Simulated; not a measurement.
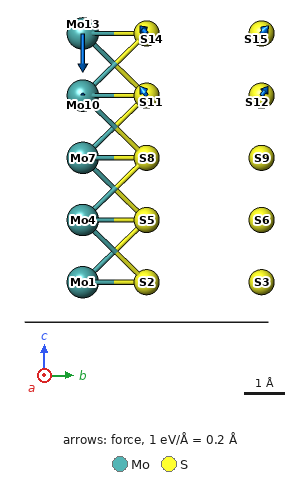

Starting geometry of a slab of composition MoS2 (cut from the R-3m phase) with the computed forces as blue arrows. Style: ball-and-stick. Shown: the cell of the calculation, outlined in the plane, without the vacuum (origin shifted), along the a axis.

Case: clean slab, lower half held. The slab is the (1 1 0) face of MoS2. 6 atoms are held fixed.

All numbers below come from DFT PBEsol, scalar-relativistic, plane waves, PAW. Settings: plane-wave cutoff 420 eV; k-point mesh 6 × 5 × 1; occupations gaussian; smearing width 0.1 eV; no spin polarisation; dipole correction; atoms relaxed in a fixed cell; force threshold 0.03 eV/Å; at most 70 steps.

**What follows when this structure is relaxed?**

It isn't relaxed: the largest force vector, on Mo13, is 4.98 eV/Å. The final displacements follow the starting forces only in part (cosine between the two patterns 0.54). After 13 accepted moves (14 points after the start) the energy has fallen by 1.961 eV per cell of the calculation. Largest force component: 5 eV/Å at the start, 0.0057 eV/Å at the end. The line search rejected the trial step at point 10 of the run, counted from 0. The largest moves, 0.73 Å, are those of S14 and S15. S15 goes at 50° to the normal (+c side). By element the largest moves are S 0.73 Å, Mo 0.34 Å. The cell stays as it was. Among the contacts that change: S14–S15 3.674 → 2.838 Å, Mo7–Mo13 3.120 → 2.794 Å, Mo10–S14 2.410 → 2.634 Å, Mo13–S14 2.410 → 2.191 Å. Bond angles that change, for instance: S14–Mo13–S15 180.0° → 136.1°, S14–Mo10–S15 99.3° → 65.2°, S8–Mo10–S15 180.0° → 157.4°. The run took 5.2 min on 2 threads of AMD EPYC 9R45 96-Core Processor (Zen 5) (shared host), peak memory 1.5 GiB.
